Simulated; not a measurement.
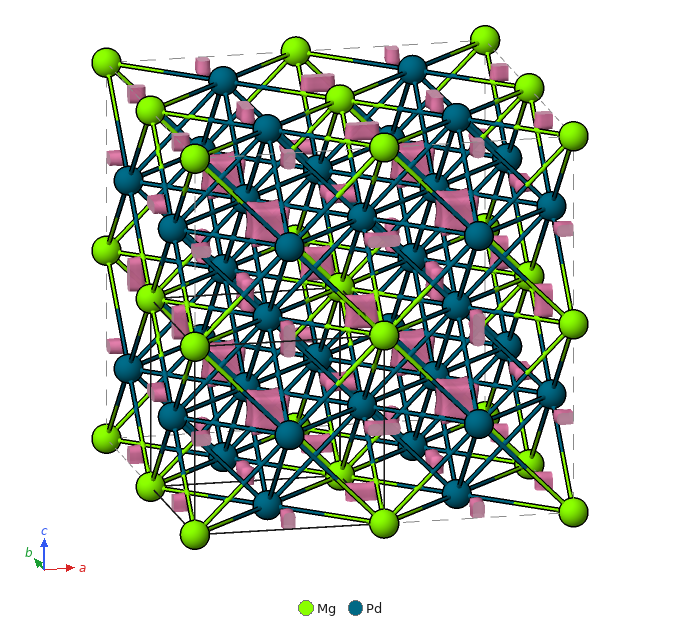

The pink surface encloses the points that the centre of a probe sphere of radius 0.25 Å can occupy in MgPd3 (Pm-3m), computed on a grid of about 0.11 Å (2×2×2 cells shown, view slightly off an axis; pale faces close the region where the box cuts it).

Hard-sphere model; metallic radii: Mg 1.60 Å, Pd 1.37 Å.

Origin of the cell: the input geometry of an electronic-structure calculation (not necessarily at equilibrium).

```
Mg Pd
1.0
     3.93603    0.00000    0.00000
     0.00000    3.93603    0.00000
     0.00000    0.00000    3.93603
Mg Pd
1 3
Direct
  0.00000 0.00000 0.00000
  0.00000 0.50000 0.50000
  0.50000 0.50000 0.00000
  0.50000 0.00000 0.50000
```

Describe the connectivity of the accessible space.

Answer. They are isolated pockets that do not connect across cells.

What share of the cell can the probe's centre reach?

Answer. About 1.5 % of the volume (0.91 Å³ of 61.0 Å³).

Give the largest included and the largest free sphere.

Answer. The largest sphere that fits anywhere has a diameter of 1.20 Å; the largest that can travel through the crystal, about 0.3 Å.

How does the connectivity change as the probe shrinks?

Answer. Below a radius of about 0.16 Å the space forms a three-dimensional network. These are grid estimates, good to about 0.05 Å.

Run time: the run behind this (4 atoms in its input) took 2.4 min (wall time) on one thread (processor not recorded). Command: `dft run input.yaml --threads 1 --pin off --max-ram 3072MiB --backend cpu --events-out ev --progress --plain --runs-dir out`. The program was a development build.
